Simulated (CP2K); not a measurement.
## A series of single points on EuSe

System: EuSe (Fm-3m, 2 atoms in the cell).
Method: Kohn-Sham DFT of a periodic cell, PBE, GTH-PBE with UZH-DZVP basis, spin-polarised (CP2K 2026.2).

The 6 runs differ only in the geometry, by an even scaling of the cell at fixed fractional positions. The structure derives from an entry of the Crystallography Open Database.

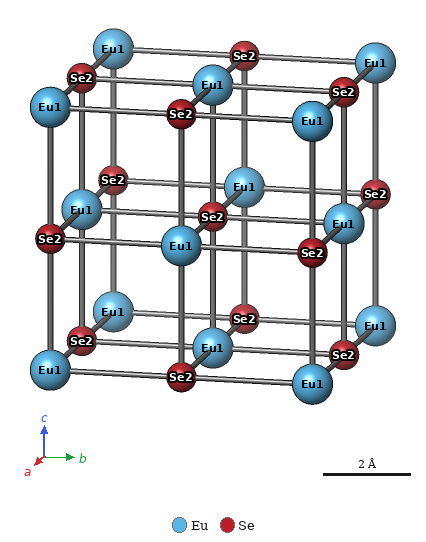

Figure 1. The structure of run 4 (ball-and-stick view of the cell 4 times as large as that of the calculation, set on its symmetry axes, seen slightly off an axis; atoms are numbered from 1 in the order of the input).

**Input of run 4**
```
&GLOBAL
  PROJECT euse_eos
  RUN_TYPE ENERGY_FORCE
  PRINT_LEVEL LOW
&END GLOBAL
&FORCE_EVAL
  METHOD QS
  STRESS_TENSOR ANALYTICAL
  &DFT
    BASIS_SET_FILE_NAME BASIS_MOLOPT_UCL
    BASIS_SET_FILE_NAME BASIS_MOLOPT_UZH
    POTENTIAL_FILE_NAME GTH_POTENTIALS
    UKS T
    MULTIPLICITY 8
    WFN_RESTART_FILE_NAME previous-RESTART.kp
    &MGRID
      CUTOFF 450
      REL_CUTOFF 60
      NGRIDS 5
    &END MGRID
    &QS
      METHOD GPW
      EPS_DEFAULT 1.0E-10
    &END QS
    &KPOINTS
      SCHEME MONKHORST-PACK 8 8 8
      GAMMA_CENTERED T
      SYMMETRY T
      SYMMETRY_BACKEND SPGLIB
    &END KPOINTS
    &SCF
      SCF_GUESS RESTART
      EPS_SCF 1.0E-6
      MAX_SCF 150
      ADDED_MOS 15 22
      CHOLESKY OFF
      EPS_EIGVAL 1.0E-7
      &DIAGONALIZATION ON
        ALGORITHM STANDARD
      &END DIAGONALIZATION
      &MIXING ON
        METHOD BROYDEN_MIXING
        ALPHA 0.2
        BETA 1.5
        NBUFFER 10
      &END MIXING
      &SMEAR ON
        METHOD FERMI_DIRAC
        ELECTRONIC_TEMPERATURE [K] 580.226
      &END SMEAR
    &END SCF
    &XC
      &XC_FUNCTIONAL PBE
      &END XC_FUNCTIONAL
    &END XC
    &PRINT
      &KPOINTS ON
      &END KPOINTS
      &MULLIKEN ON
      &END MULLIKEN
      &MO ON
        ENERGIES T
        OCCUPATION_NUMBERS T
        &EACH
          QS_SCF 0
        &END EACH
        ADD_LAST NUMERIC
      &END MO
    &END PRINT
  &END DFT
  &SUBSYS
    &CELL
      A 4.4066903052 0.0000000000 0.0000000000
      B 2.2033451527 3.8163057510 0.0000000000
      C 2.2033451527 1.2721019170 3.5980475675
      PERIODIC XYZ
    &END CELL
    &COORD
      Eu  0.0000000000 0.0000000000 0.0000000000
      Se  4.4066903053 2.5442038340 1.7990237838
    &END COORD
    &KIND Eu
      BASIS_SET DZVP-MOLOPT-SR-GTH-q17
      POTENTIAL GTH-PBE-q17
      MAGNETIZATION 7.0
    &END KIND
    &KIND Se
      BASIS_SET DZVP-MOLOPT-PBE-GTH-q6
      POTENTIAL GTH-PBE-q6
      POTENTIAL_FILE_NAME POTENTIAL_UZH
    &END KIND
    &PRINT
      &ATOMIC_COORDINATES ON
      &END ATOMIC_COORDINATES
      &CELL ON
      &END CELL
    &END PRINT
  &END SUBSYS
  &PRINT
    &FORCES ON
    &END FORCES
    &STRESS_TENSOR ON
    &END STRESS_TENSOR
  &END PRINT
&END FORCE_EVAL
```

Command:
```bash
OMP_NUM_THREADS=4 cp2k.psmp -i euse_eos.inp -o euse_eos.out
```

Lattice vectors (Å) and fractional positions of run 4:
```
   4.406690    0.000000    0.000000
   2.203345    3.816306    0.000000
   2.203345    1.272102    3.598048
Eu  0.000000  0.000000  0.000000
Se  0.500000  0.500000  0.500000
```

Run 2 differs from it as follows:
```diff
-      A 4.4066903052 0.0000000000 0.0000000000
-      B 2.2033451527 3.8163057510 0.0000000000
-      C 2.2033451527 1.2721019170 3.5980475675
+      A 4.3185327473 0.0000000000 0.0000000000
+      B 2.1592663737 3.7399590663 0.0000000000
+      C 2.1592663737 1.2466530221 3.5260672229
-      Se  4.4066903053 2.5442038340 1.7990237838
+      Se  4.3185327473 2.4933060442 1.7630336115
```

**Results, with one run withheld**

```csv
run,volume per atom (Å³),"free energy per atom, from the lowest run given (meV)",pressure (GPa),gap on the mesh (eV)
1,27.882,40.72,4.93,0.00
2,28.475,?,?,?
3,29.068,13.01,2.62,0.17
4,30.255,0.97,0.69,0.37
5,30.848,0.00,−0.15,0.47
6,31.441,2.00,−0.91,0.56
```

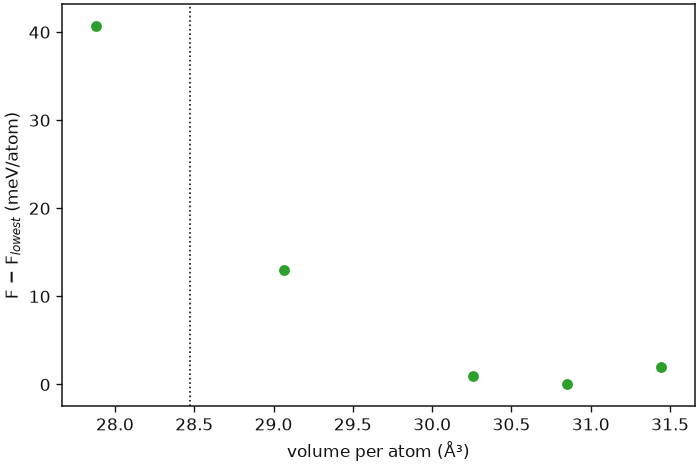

Figure 2. Free energy per atom of the runs given; the dotted line marks run 2.

What should run 2 give?

A cubic polynomial in V^(−2/3) (the Birch–Murnaghan form), fitted to the 5 runs given, misses them by under 0.01 meV per atom. With x = V^(−2/3) − 0.10392 Å⁻², it reads F = 3.4837 + 3516.9 x + 8.7158e+05 x² − 1.3061e+06 x³ (meV per atom). At run 2 it gives 24.72 meV per atom, and the run itself gives 24.73. The slope of the fit gives a pressure −dF/dV of 3.73 GPa there, and the run prints 3.72 GPa. The fit has its minimum at 30.737 Å³ per atom, where V d²F/dV² gives 42.3 GPa: the bulk modulus at this level, since symmetry fixes the shape and the positions. The gap on the mesh goes, without turning, from 0.00 eV in run 1 to 0.56 eV in run 6; run 2 has 0.07 eV. These are gaps of this functional on this mesh, which can miss the band edges; they aren't the measured gap.

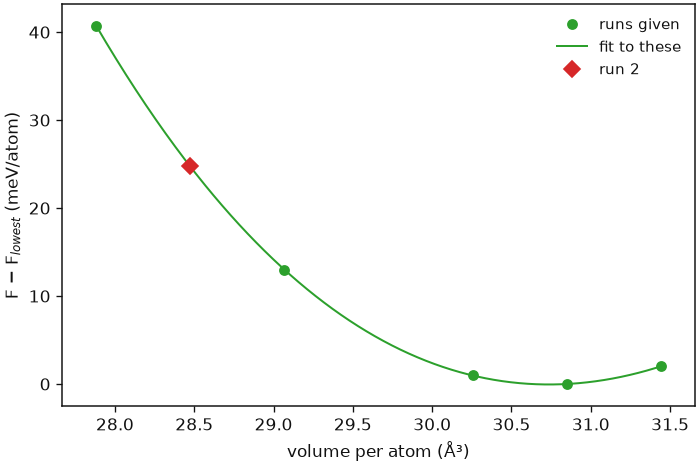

Figure 3. The fit and the withheld run.

**Some lines of the output (run 2)**
```
[...]
 CELL_REF| Volume [angstrom^3]:                                        56.949990
                        Smear method:                                FERMI_DIRAC
  Step     Update method      Time    Convergence         Total energy    Change
  Fermi energy:                                                 0.24986846726374
  Total energy:                                              -102.58383816970323
  Total energy (extrapolated to T->0):                       -102.58382426020655
 MO| E(Fermi):            0.249868 a.u.          6.799267 eV
 MO| Band gap:            0.225851 a.u.          6.145724 eV
 MO| Band gap:            0.178007 a.u.          4.843824 eV
 MO| Band gap:            0.124061 a.u.          3.375869 eV
 MO| Band gap:            0.095555 a.u.          2.600177 eV
 MO| Band gap:            0.110887 a.u.          3.017394 eV
 MO| Band gap:            0.156599 a.u.          4.261279 eV
 MO| Band gap:            0.217398 a.u.          5.915708 eV
```

Notes: Semilocal DFT without U tends to delocalise the f electrons of such compounds and to underestimate the gap.

Time and hardware: 6 timed runs behind this (PBE single point; inputs of 2 atoms) needed 3.3 to 4.2 min of wall time each (median 3.5 min), on 4 threads of Intel Xeon Platinum 8488C (Sapphire Rapids). The hosts were shared, so the times are rough.
